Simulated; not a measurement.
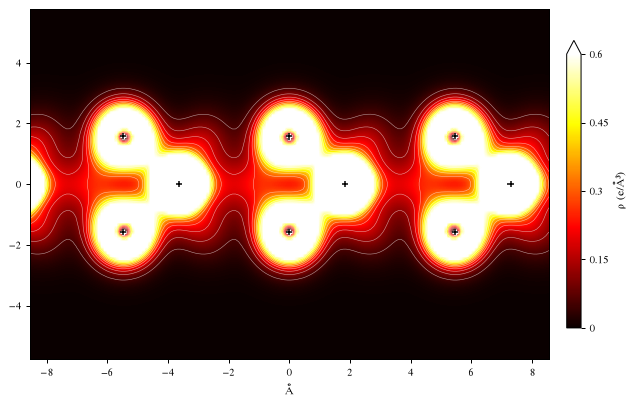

The valence electron density on a plane through atoms (crosses mark nuclei in the plane).

Method: DFT PBE+D3(BJ), scalar-relativistic, plane waves, PAW.

Candidates:
A. WS$_{2}$ (slab), a = 9.47 Å, b = 9.47 Å, c = 23.85 Å, α = 90.00°, β = 90.00°, γ = 120.00°. 
B. LiAl$_{16}$ (slab), a = 5.63 Å, b = 5.63 Å, c = 24.97 Å, α = 90.00°, β = 90.00°, γ = 90.00°. Computed without spin polarisation.
C. InP, a = 5.47 Å, b = 5.47 Å, c = 5.47 Å, α = 90.00°, β = 90.00°, γ = 90.00°. Space group Fm-3m.

Question: Which system is this?

Answer: Candidate A: WS$_{2}$ on the (110) plane of the calculation cell, a cut from vacuum to vacuum, which holds S and W. W–S (2.41 Å): ρ at the midpoint is about 0.63 e/Å³.

Time and hardware: 3 timed runs behind this (inputs of 2 to 27 atoms) took 4.3 to 22 s of wall time each, on 4 threads of various AMD EPYC, Arm Neoverse and Intel Xeon processors. The hosts were shared with other jobs. The program was a development build.
